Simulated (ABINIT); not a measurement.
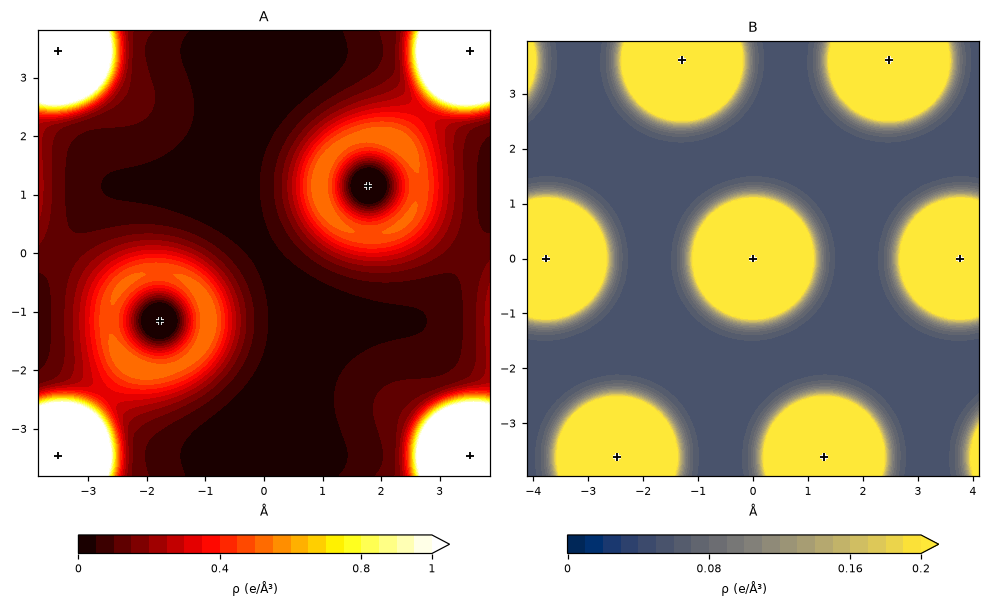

The valence pseudo-density of 2 systems, each on a plane through atoms (crosses mark nuclei in the plane).

These are results of ABINIT 10.8.3, Kohn-Sham DFT of a periodic cell, PBE, JTH PAW PBE v2.0, not measurements.

System 1: Ca, the (010) plane of the conventional cell. Space group P-1; a cell that goes back to a database of computed crystals (as listed there, or changed since), not necessarily the ambient phase.

```cif
data_structure
_symmetry_space_group_name_H-M 'P 1'
_symmetry_Int_Tables_number 1
_cell_length_a 3.7686
_cell_length_b 3.8053
_cell_length_c 3.8340
_cell_angle_alpha 109.715
_cell_angle_beta 109.688
_cell_angle_gamma 108.235
_cell_volume 42.72
loop_
_atom_site_label
_atom_site_type_symbol
_atom_site_fract_x
_atom_site_fract_y
_atom_site_fract_z
_atom_site_occupancy
Ca1 Ca 0.50000 0.00000 0.50000 1
```

System 2: HfTe2, the (110) plane of the conventional cell. Space group P-3m1; a cell that goes back to a database of computed crystals (as listed there, or changed since), not necessarily the ambient phase.

Match each panel to its system.

Answer. Panel A is system 2, HfTe2: the plane holds Hf and Te. Hf–Te (2.89 Å): the density is about 0.35 e/Å³ at the midpoint. Panel B is system 1, Ca: the plane holds Ca. Ca–Ca (3.77 Å): ρ is about 0.05 e/Å³ halfway.

Run times: of two timed runs behind this (PBE single point), the shorter took 26 s of wall time and the longer 1.7 min, on one thread of Arm Neoverse V1 or Intel Xeon at 2.7 GHz. Launch command: `abinit run.abi > log 2>&1`. The hosts were shared with other jobs, which can slow a run.
